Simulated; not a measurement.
# Run report: Si16N, single-point calculation (part 2 of 3)

Si16N (slab, 17 atoms in the cell); DFT, PBE, plane waves, PAW, PAW set soft_1, spin-polarised; cutoff 420 eV, 4×4×1 k-mesh, Gaussian smearing of 0.05 eV, collinear spins. The structure derives from a Materials Project entry. Some settings of this run were made unusual or wrong on purpose.

Geometry of the input (Å; fractional positions):
```
7.7022  0.0000  0.0000
0.0000  6.3647  0.0000
0.0000  0.0000  19.7525
Si 0.0000  0.9371  0.2025
Si 0.5000  0.9371  0.2025
Si 0.0000  0.5629  0.2025
Si 0.5000  0.5629  0.2025
Si 0.2500  0.4371  0.2588
Si 0.7500  0.4371  0.2588
Si 0.2500  0.0629  0.2588
Si 0.7500  0.0629  0.2588
Si 0.2500  0.9333  0.3721
Si 0.7500  0.9333  0.3721
Si 0.2500  0.5667  0.3721
Si 0.7500  0.5667  0.3721
Si 0.0000  0.4260  0.4178
Si 0.5000  0.4260  0.4178
Si 0.0000  0.0740  0.4178
Si 0.5000  0.0740  0.4178
N  0.0000  1.0927  0.5049
```

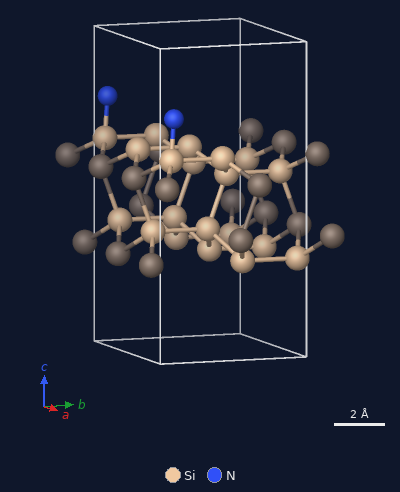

*The structure (ball-and-stick view of the cell of the calculation, with the vacuum cut short, seen slightly off an axis; neighbours outside the cell are drawn fainter).*

The program's output, continued:
```
SCF iter   1: F=—  HF=-10548.522607 eV  |F-HF|=—  |Δ(HF+E_count)|=         —  Δρ=3.09e-2 (↑1.40e-2 ↓3.09e-2)  dr2=2.28e1  dr2_m=2.27e0  M=0.702 μB ∫|m|=1.386 μB  β_m=0.30  ethr=3.10e-3  p=0.000 e·Å  D=1.47e-7 V/Å  ΔV_dip=-0.00 eV  dr2_dipole=3.10e0  V_vac-E_F(+/−)=6.49/6.49 eV  ⟨swp⟩=10.0  Hψ=6135  notcnv=0  defer=43
efield: sawtooth ramp at fractional position 0.8337 (placed from the atoms, in the widest stretch of the axis that holds none; the zero of the levels goes with the place), width 0.0400; the density the first Hamiltonian is built on has a dipole p = 0.000 e·Å; the dipole correction subtracts the counter field D = 1.47e-7 V/Å, which shifts the + side's vacuum level by -0.00 eV against the − side's; the planar-averaged density in the ramp window peaks in size at 3.0e-7 e/Å³
preconditioner: auto → LDOS  [metal: Δε(μ)=0.026 eV  Ē_g=7.622 eV  σ=0.050 eV  W_gap=0.28  n_scr=84 (ndim 8)  ℏωp=9.8 eV  f_vac=0.538  D(μ)=6.29/eV (n_scr^D=22)]
spin=Collinear: LDOS preconditioning applied to the charge; magnetization (m = ρ↑ − ρ↓) channel mixes plain (no charge-response kernel on spin).
SCF iter   2: F=—  HF=-10547.658579 eV  |F-HF|=—  |Δ(HF+E_count)|=   8.64e-1  Δρ=2.34e-2 (↑9.32e-3 ↓2.34e-2)  dr2=1.71e1  dr2_m=1.15e0  M=0.640 μB ∫|m|=1.243 μB  β_m=0.30  ethr=3.10e-3  p=-0.030 e·Å  D=-5.54e-3 V/Å  ΔV_dip=0.11 eV  dr2_dipole=3.34e0  V_vac-E_F(+/−)=6.22/6.11 eV  ⟨swp⟩=3.4  Hψ=1749  notcnv=0  defer=214  κ⁻¹=1.0e0(r=1)
SCF iter   3: F=—  HF=-10546.161395 eV  |F-HF|=—  |Δ(HF+E_count)|=    1.50e0  Δρ=7.17e-3 (↑6.26e-3 ↓7.17e-3)  dr2=1.13e0  dr2_m=2.18e-1  M=1.290 μB ∫|m|=1.824 μB  β_m=0.30  ethr=3.10e-3  p=-0.153 e·Å  D=-2.86e-2 V/Å  ΔV_dip=0.56 eV  dr2_dipole=2.89e-1  V_vac-E_F(+/−)=5.79/5.23 eV  ⟨swp⟩=3.0  Hψ=1572  notcnv=0  defer=216  κ⁻¹=7.3e-2(r=2)
SCF iter   4: F=—  HF=-10546.260232 eV  |F-HF|=—  |Δ(HF+E_count)|=   9.88e-2  Δρ=5.61e-3 (↑4.27e-3 ↓5.61e-3)  dr2=6.80e-1  dr2_m=1.32e-1  M=1.261 μB ∫|m|=1.819 μB  β_m=0.30  ethr=1.64e-3  p=-0.190 e·Å  D=-3.56e-2 V/Å  ΔV_dip=0.70 eV  dr2_dipole=1.71e-1  V_vac-E_F(+/−)=5.83/5.13 eV  ⟨swp⟩=1.8  Hψ=1109  notcnv=0  defer=217  κ⁻¹=7.1e-3(r=3)
SCF iter   5: F=—  HF=-10546.322827 eV  |F-HF|=—  |Δ(HF+E_count)|=   6.26e-2  Δρ=3.19e-3 (↑2.95e-3 ↓3.19e-3)  dr2=5.80e-2  dr2_m=7.44e-2  M=1.224 μB ∫|m|=1.878 μB  β_m=0.30  ethr=9.85e-4  p=-0.255 e·Å  D=-4.76e-2 V/Å  ΔV_dip=0.94 eV  dr2_dipole=9.49e-3  V_vac-E_F(+/−)=5.83/4.89 eV  ⟨swp⟩=2.0  Hψ=844  notcnv=0  defer=217  κ⁻¹=4.1e-4(r=4)
SCF iter   6: F=—  HF=-10546.370252 eV  |F-HF|=—  |Δ(HF+E_count)|=   4.74e-2  Δρ=2.43e-3 (↑2.15e-3 ↓2.43e-3)  dr2=1.76e-2  dr2_m=4.45e-2  M=1.210 μB ∫|m|=1.913 μB  β_m=0.30  ethr=8.41e-5  p=-0.269 e·Å  D=-5.03e-2 V/Å  ΔV_dip=0.99 eV  dr2_dipole=2.82e-3  V_vac-E_F(+/−)=5.83/4.84 eV  ⟨swp⟩=2.1  Hψ=1278  notcnv=0  defer=219  κ⁻¹=1.0e-4(r=5)
SCF iter   7: F=—  HF=-10546.394832 eV  |F-HF|=—  |Δ(HF+E_count)|=   2.46e-2  Δρ=1.81e-3 (↑1.69e-3 ↓1.81e-3)  dr2=1.54e-3  dr2_m=2.70e-2  M=1.199 μB ∫|m|=1.950 μB  β_m=1.20  ethr=2.55e-5  p=-0.279 e·Å  D=-5.21e-2 V/Å  ΔV_dip=1.03 eV  dr2_dipole=1.36e-4  V_vac-E_F(+/−)=5.83/4.80 eV  ⟨swp⟩=2.0  Hψ=1381  notcnv=0  defer=219
Mixer restart at iter 7: flushing history
spin-set hold released at iteration 7 (site moments contracting): the magnetisation degrees of freedom join the quasi-Newton model from the next iteration; the mixer history was flushed
SCF iter   8: F=—  HF=-10546.424102 eV  |F-HF|=—  |Δ(HF+E_count)|=   2.93e-2  Δρ=4.95e-4 (↑2.86e-4 ↓4.95e-4)  dr2=4.74e-3  dr2_m=9.66e-4  M=1.182 μB ∫|m|=2.096 μB  β_m=0.32  ethr=2.23e-6  p=-0.280 e·Å  D=-5.23e-2 V/Å  ΔV_dip=1.03 eV  dr2_dipole=9.65e-4  V_vac-E_F(+/−)=5.81/4.78 eV  ⟨swp⟩=3.4  Hψ=2107  notcnv=0  defer=219
density mixer auto → msr1: a metal under ldos (density of states about μ 0.70 of a free-electron gas's, 84 screened modes)
SCF iter   9: F=—  HF=-10546.427615 eV  |F-HF|=—  |Δ(HF+E_count)|=   3.51e-3  Δρ=3.89e-4 (↑2.51e-4 ↓3.89e-4)  dr2=2.89e-3  dr2_m=6.71e-4  M=1.181 μB ∫|m|=2.117 μB  β_m=0.66  ethr=2.23e-6  p=-0.279 e·Å  D=-5.22e-2 V/Å  ΔV_dip=1.03 eV  dr2_dipole=5.31e-4  V_vac-E_F(+/−)=5.81/4.78 eV  ⟨swp⟩=2.2  Hψ=1498  notcnv=0  defer=215
SCF iter  10: F=—  HF=-10546.432410 eV  |F-HF|=—  |Δ(HF+E_count)|=   4.79e-3  Δρ=1.39e-4 (↑1.39e-4 ↓1.35e-4)  dr2=3.27e-4  dr2_m=1.41e-4  M=1.179 μB ∫|m|=2.209 μB  β_m=0.83  ethr=2.23e-6  p=-0.278 e·Å  D=-5.20e-2 V/Å  ΔV_dip=1.03 eV  dr2_dipole=1.26e-6  V_vac-E_F(+/−)=5.79/4.76 eV  ⟨swp⟩=2.6  Hψ=1400  notcnv=0  defer=215
SCF iter  11: F=—  HF=-10546.433469 eV  |F-HF|=—  |Δ(HF+E_count)|=   1.06e-3  Δρ=9.44e-5 (↑8.49e-5 ↓9.44e-5)  dr2=2.15e-4  dr2_m=6.20e-5  M=1.186 μB ∫|m|=2.277 μB  β_m=0.92  ethr=4.74e-7  p=-0.279 e·Å  D=-5.21e-2 V/Å  ΔV_dip=1.03 eV  dr2_dipole=2.80e-5  V_vac-E_F(+/−)=5.78/4.76 eV  ⟨swp⟩=3.3  Hψ=1691  notcnv=0  defer=215
SCF iter  12: F=—  HF=-10546.433817 eV  |F-HF|=—  |Δ(HF+E_count)|=   3.47e-4  Δρ=7.20e-5 (↑6.40e-5 ↓7.20e-5)  dr2=1.04e-4  dr2_m=3.61e-5  M=1.193 μB ∫|m|=2.319 μB  β_m=0.96  ethr=3.11e-7  p=-0.279 e·Å  D=-5.22e-2 V/Å  ΔV_dip=1.03 eV  dr2_dipole=7.86e-6  V_vac-E_F(+/−)=5.78/4.75 eV  ⟨swp⟩=2.3  Hψ=1309  notcnv=0  defer=215
SCF iter  13: F=—  HF=-10546.434197 eV  |F-HF|=—  |Δ(HF+E_count)|=   3.81e-4  Δρ=3.84e-5 (↑3.35e-5 ↓3.84e-5)  dr2=5.53e-5  dr2_m=7.64e-6  M=1.208 μB ∫|m|=2.407 μB  β_m=0.86  ethr=1.50e-7  p=-0.280 e·Å  D=-5.24e-2 V/Å  ΔV_dip=1.03 eV  dr2_dipole=2.55e-7  V_vac-E_F(+/−)=5.78/4.74 eV  ⟨swp⟩=3.3  Hψ=1896  notcnv=0  defer=215
SCF iter  14: F=—  HF=-10546.434228 eV  |F-HF|=—  |Δ(HF+E_count)|=   3.03e-5  Δρ=2.72e-5 (↑2.52e-5 ↓2.72e-5)  dr2=7.52e-6  dr2_m=5.42e-6  M=1.213 μB ∫|m|=2.437 μB  β_m=0.93  ethr=8.02e-8  p=-0.280 e·Å  D=-5.24e-2 V/Å  ΔV_dip=1.04 eV  dr2_dipole=1.96e-7  V_vac-E_F(+/−)=5.78/4.74 eV  ⟨swp⟩=3.2  Hψ=1552  notcnv=0  defer=215
SCF iter  15: F=—  HF=-10546.434253 eV  |F-HF|=—  |Δ(HF+E_count)|=   2.50e-5  Δρ=2.29e-5 (↑2.20e-5 ↓2.29e-5)  dr2=4.43e-6  dr2_m=4.28e-6  M=1.213 μB ∫|m|=2.443 μB  β_m=0.96  ethr=1.09e-8  p=-0.280 e·Å  D=-5.24e-2 V/Å  ΔV_dip=1.04 eV  dr2_dipole=1.09e-6  V_vac-E_F(+/−)=5.78/4.74 eV  ⟨swp⟩=3.2  Hψ=1749  notcnv=0  defer=215
SCF iter  16: F=—  HF=-10546.434356 eV  |F-HF|=—  |Δ(HF+E_count)|=   1.03e-4  Δρ=1.99e-5 (↑1.99e-5 ↓1.96e-5)  dr2=3.22e-6  dr2_m=3.28e-6  M=1.213 μB ∫|m|=2.446 μB  β_m=0.98  ethr=6.42e-9  p=-0.280 e·Å  D=-5.23e-2 V/Å  ΔV_dip=1.03 eV  dr2_dipole=5.77e-10  V_vac-E_F(+/−)=5.78/4.74 eV  ⟨swp⟩=3.1  Hψ=1835  notcnv=0  defer=216
SCF iter  17: F=—  HF=-10546.434379 eV  |F-HF|=—  |Δ(HF+E_count)|=   2.30e-5  Δρ=1.86e-5 (↑1.84e-5 ↓1.86e-5)  dr2=1.03e-6  dr2_m=2.94e-6  M=1.213 μB ∫|m|=2.451 μB  β_m=0.99  ethr=4.66e-9  p=-0.280 e·Å  D=-5.23e-2 V/Å  ΔV_dip=1.03 eV  dr2_dipole=7.86e-8  V_vac-E_F(+/−)=5.78/4.74 eV  ⟨swp⟩=3.4  Hψ=1907  notcnv=0  defer=216
SCF iter  18: F=—  HF=-10546.434416 eV  |F-HF|=—  |Δ(HF+E_count)|=   3.73e-5  Δρ=1.69e-5 (↑1.69e-5 ↓1.62e-5)  dr2=1.28e-6  dr2_m=2.35e-6  M=1.215 μB ∫|m|=2.467 μB  β_m=0.30  ethr=1.50e-9  p=-0.280 e·Å  D=-5.23e-2 V/Å  ΔV_dip=1.03 eV  dr2_dipole=2.12e-8  V_vac-E_F(+/−)=5.78/4.74 eV  ⟨swp⟩=4.0  Hψ=2071  notcnv=0  defer=216
SCF iter  19: F=—  HF=-10546.434436 eV  |F-HF|=—  |Δ(HF+E_count)|=   2.05e-5  Δρ=1.53e-5 (↑1.53e-5 ↓1.48e-5)  dr2=1.82e-7  dr2_m=1.99e-6  M=1.216 μB ∫|m|=2.477 μB  β_m=0.21  ethr=1.50e-9  p=-0.280 e·Å  D=-5.23e-2 V/Å  ΔV_dip=1.03 eV  dr2_dipole=7.12e-9  V_vac-E_F(+/−)=5.78/4.74 eV  ⟨swp⟩=3.7  Hψ=1944  notcnv=0  defer=216
SCF iter  20: F=—  HF=-10546.434475 eV  |F-HF|=—  |Δ(HF+E_count)|=   3.87e-5  Δρ=1.25e-5 (↑1.25e-5 ↓1.21e-5)  dr2=1.70e-7  dr2_m=1.33e-6  M=1.218 μB ∫|m|=2.496 μB  β_m=0.33  ethr=2.64e-10  p=-0.280 e·Å  D=-5.23e-2 V/Å  ΔV_dip=1.03 eV  dr2_dipole=1.65e-8  V_vac-E_F(+/−)=5.78/4.74 eV  ⟨swp⟩=5.0  Hψ=2575  notcnv=0  defer=216
SCF iter  21: F=—  HF=-10546.434517 eV  |F-HF|=—  |Δ(HF+E_count)|=   4.20e-5  Δρ=7.74e-6 (↑7.74e-6 ↓7.68e-6)  dr2=9.30e-8  dr2_m=5.18e-7  M=1.220 μB ∫|m|=2.524 μB  β_m=0.67  ethr=2.46e-10  p=-0.280 e·Å  D=-5.24e-2 V/Å  ΔV_dip=1.03 eV  dr2_dipole=6.33e-10  V_vac-E_F(+/−)=5.78/4.74 eV  ⟨swp⟩=5.2  Hψ=2780  notcnv=0  defer=216
SCF iter  22: F=—  HF=-10546.434539 eV  |F-HF|=—  |Δ(HF+E_count)|=   2.18e-5  Δρ=2.81e-6 (↑2.81e-6 ↓2.73e-6)  dr2=4.71e-7  dr2_m=4.84e-8  M=1.225 μB ∫|m|=2.571 μB  β_m=0.68  ethr=1.35e-10  p=-0.280 e·Å  D=-5.24e-2 V/Å  ΔV_dip=1.03 eV  dr2_dipole=1.19e-7  V_vac-E_F(+/−)=5.78/4.74 eV  ⟨swp⟩=6.2  Hψ=3158  notcnv=0  defer=216
SCF iter  23: F=—  HF=-10546.434540 eV  |F-HF|=—  |Δ(HF+E_count)|=   1.22e-6  Δρ=1.17e-6 (↑1.04e-6 ↓1.17e-6)  dr2=3.79e-8  dr2_m=7.46e-9  M=1.225 μB ∫|m|=2.565 μB  β_m=0.84  ethr=1.35e-10  p=-0.280 e·Å  D=-5.24e-2 V/Å  ΔV_dip=1.03 eV  dr2_dipole=3.46e-9  V_vac-E_F(+/−)=5.78/4.74 eV  ⟨swp⟩=4.3  Hψ=2454  notcnv=0  defer=216
SCF iter  24: F=—  HF=-10546.434540 eV  |F-HF|=—  |Δ(HF+E_count)|=   2.17e-7  Δρ=5.64e-7 (↑5.38e-7 ↓5.64e-7)  dr2=4.83e-9  dr2_m=2.19e-9  M=1.225 μB ∫|m|=2.563 μB  β_m=0.83  ethr=5.49e-11  p=-0.280 e·Å  D=-5.24e-2 V/Å  ΔV_dip=1.03 eV  dr2_dipole=2.36e-10  V_vac-E_F(+/−)=5.78/4.74 eV  ⟨swp⟩=4.0  Hψ=2041  notcnv=0  defer=216
SCF iter  25: F=—  HF=-10546.434541 eV  |F-HF|=—  |Δ(HF+E_count)|=   4.19e-8  Δρ=3.06e-7 (↑2.68e-7 ↓3.06e-7)  dr2=1.26e-9  dr2_m=6.41e-10  M=1.225 μB ∫|m|=2.564 μB  β_m=0.91  ethr=6.99e-12  p=-0.280 e·Å  D=-5.24e-2 V/Å  ΔV_dip=1.03 eV  dr2_dipole=3.26e-11  V_vac-E_F(+/−)=5.78/4.74 eV  ⟨swp⟩=4.2  Hψ=2388  notcnv=0  defer=216
SCF iter  26: F=—  HF=-10546.434541 eV  |F-HF|=—  |Δ(HF+E_count)|=   1.29e-9  Δρ=1.57e-7 (↑1.57e-7 ↓1.56e-7)  dr2=4.43e-10  dr2_m=1.84e-10  M=1.225 μB ∫|m|=2.565 μB  β_m=0.96  ethr=1.82e-12  p=-0.280 e·Å  D=-5.24e-2 V/Å  ΔV_dip=1.03 eV  dr2_dipole=2.03e-11  V_vac-E_F(+/−)=5.78/4.74 eV  ⟨swp⟩=4.2  Hψ=2140  notcnv=0  defer=216
SCF iter  27: F=—  HF=-10546.434541 eV  |F-HF|=—  |Δ(HF+E_count)|=   2.38e-9  Δρ=9.60e-8 (↑9.60e-8 ↓9.15e-8)  dr2=3.81e-10  dr2_m=5.89e-11  M=1.225 μB ∫|m|=2.565 μB  β_m=0.90  ethr=6.42e-13 (applied; sched 1.00e-12)  p=-0.280 e·Å  D=-5.24e-2 V/Å  ΔV_dip=1.03 eV  dr2_dipole=2.34e-12  V_vac-E_F(+/−)=5.78/4.74 eV  ⟨swp⟩=3.4  Hψ=1952  notcnv=0  defer=217
SCF iter  28: F=—  HF=-10546.434541 eV  |F-HF|=—  |Δ(HF+E_count)|=  7.39e-10  Δρ=4.53e-8 (↑4.53e-8 ↓4.35e-8)  dr2=5.40e-11  dr2_m=1.40e-11  M=1.225 μB ∫|m|=2.564 μB  β_m=0.90  ethr=5.53e-13 (applied; sched 1.00e-12)  p=-0.280 e·Å  D=-5.24e-2 V/Å  ΔV_dip=1.03 eV  dr2_dipole=1.86e-12  V_vac-E_F(+/−)=5.78/4.74 eV  ⟨swp⟩=3.2  Hψ=1899  notcnv=0  defer=217
SCF iter  29: F=—  HF=-10546.434541 eV  |F-HF|=—  |Δ(HF+E_count)|=  1.35e-10  Δρ=2.44e-8 (↑2.44e-8 ↓2.35e-8)  dr2=1.46e-11  dr2_m=4.21e-12  M=1.225 μB ∫|m|=2.564 μB  β_m=0.89  ethr=7.83e-14 (applied; sched 1.00e-12)  p=-0.280 e·Å  D=-5.24e-2 V/Å  ΔV_dip=1.03 eV  dr2_dipole=1.21e-13  V_vac-E_F(+/−)=5.78/4.74 eV  ⟨swp⟩=3.2  Hψ=2014  notcnv=0  defer=219
SCF iter  30: F=—  HF=-10546.434541 eV  |F-HF|=—  |Δ(HF+E_count)|=  4.55e-11  Δρ=1.49e-8 (↑1.45e-8 ↓1.49e-8)  dr2=2.70e-12  dr2_m=1.70e-12  M=1.225 μB ∫|m|=2.564 μB  β_m=0.95  ethr=2.12e-14 (applied; sched 1.00e-12)  p=-0.280 e·Å  D=-5.24e-2 V/Å  ΔV_dip=1.03 eV  dr2_dipole=5.92e-15  V_vac-E_F(+/−)=5.78/4.74 eV  ⟨swp⟩=3.6  Hψ=1938  notcnv=0  defer=219
SCF iter  31: F=—  HF=-10546.434541 eV  |F-HF|=—  |Δ(HF+E_count)|=  1.09e-11  Δρ=8.96e-9 (↑7.61e-9 ↓8.96e-9)  dr2=2.37e-12  dr2_m=4.70e-13  M=1.225 μB ∫|m|=2.564 μB  β_m=0.92  ethr=3.91e-15 (applied; sched 1.00e-12)  p=-0.280 e·Å  D=-5.24e-2 V/Å  ΔV_dip=1.03 eV  dr2_dipole=4.45e-13  V_vac-E_F(+/−)=5.78/4.74 eV  ⟨swp⟩=3.5  Hψ=1853  notcnv=0  defer=219
SCF iter  32: F=—  HF=-10546.434541 eV  |F-HF|=—  |Δ(HF+E_count)|=  1.82e-12  Δρ=3.91e-9 (↑3.19e-9 ↓3.91e-9)  dr2=5.72e-13  dr2_m=8.45e-14  M=1.225 μB ∫|m|=2.564 μB  β_m=0.96  ethr=3.43e-15 (applied; sched 1.00e-12)  p=-0.280 e·Å  D=-5.24e-2 V/Å  ΔV_dip=1.03 eV  dr2_dipole=4.16e-14  V_vac-E_F(+/−)=5.78/4.74 eV  ⟨swp⟩=2.4  Hψ=1413  notcnv=0  defer=219
SCF iter  33: F=—  HF=-10546.434541 eV  |F-HF|=—  |Δ(HF+E_count)|=  3.64e-12  Δρ=1.78e-9 (↑1.32e-9 ↓1.78e-9)  dr2=1.19e-13  dr2_m=1.04e-14  M=1.225 μB ∫|m|=2.564 μB  β_m=0.83  ethr=8.29e-16 (applied; sched 1.00e-12)  p=-0.280 e·Å  D=-5.24e-2 V/Å  ΔV_dip=1.03 eV  dr2_dipole=1.93e-18  V_vac-E_F(+/−)=5.78/4.74 eV  ⟨swp⟩=3.4  Hψ=1874  notcnv=0  defer=219
SCF iter  34: F=—  HF=-10546.434541 eV  |F-HF|=—  |Δ(HF+E_count)|=  7.28e-12  Δρ=8.88e-10 (↑6.31e-10 ↓8.88e-10)  dr2=1.47e-14  dr2_m=4.25e-15  M=1.225 μB ∫|m|=2.564 μB  β_m=0.91  ethr=1.72e-16 (applied; sched 1.00e-12)  p=-0.280 e·Å  D=-5.24e-2 V/Å  ΔV_dip=1.03 eV  dr2_dipole=9.89e-16  V_vac-E_F(+/−)=5.78/4.74 eV  ⟨swp⟩=2.1  Hψ=1362  notcnv=0  defer=219
SCF iter  35: F=—  HF=-10546.434541 eV  |F-HF|=—  |Δ(HF+E_count)|=  1.09e-11  Δρ=4.39e-10 (↑3.11e-10 ↓4.39e-10)  dr2=5.10e-15  dr2_m=8.86e-16  M=1.225 μB ∫|m|=2.564 μB  β_m=0.96  ethr=2.13e-17 (applied; sched 1.00e-12)  p=-0.280 e·Å  D=-5.24e-2 V/Å  ΔV_dip=1.03 eV  dr2_dipole=1.01e-15  V_vac-E_F(+/−)=5.78/4.74 eV  ⟨swp⟩=2.8  Hψ=1469  notcnv=0  defer=219
SCF iter  36: F=—  HF=-10546.434541 eV  |F-HF|=—  |Δ(HF+E_count)|=  3.64e-12  Δρ=1.80e-10 (↑1.80e-10 ↓1.73e-10)  dr2=9.98e-16  dr2_m=2.10e-16  M=1.225 μB ∫|m|=2.564 μB  β_m=0.93  ethr=7.40e-18 (applied; sched 1.00e-12)  p=-0.280 e·Å  D=-5.24e-2 V/Å  ΔV_dip=1.03 eV  dr2_dipole=4.58e-17  V_vac-E_F(+/−)=5.78/4.74 eV  ⟨swp⟩=3.1  Hψ=1870  notcnv=0  defer=219
```

Run time: the run behind this (17 atoms in its input) took 45 s of wall time on 4 threads of Intel Xeon Platinum 8488C (Sapphire Rapids), with a peak memory of 1.7 GiB. The command was `dft run input.yaml --threads 4 --pin off --max-ram 12288MiB --backend cpu --events-out ev --progress --plain --runs-dir out`. The host was shared with other jobs. The program was a development build.
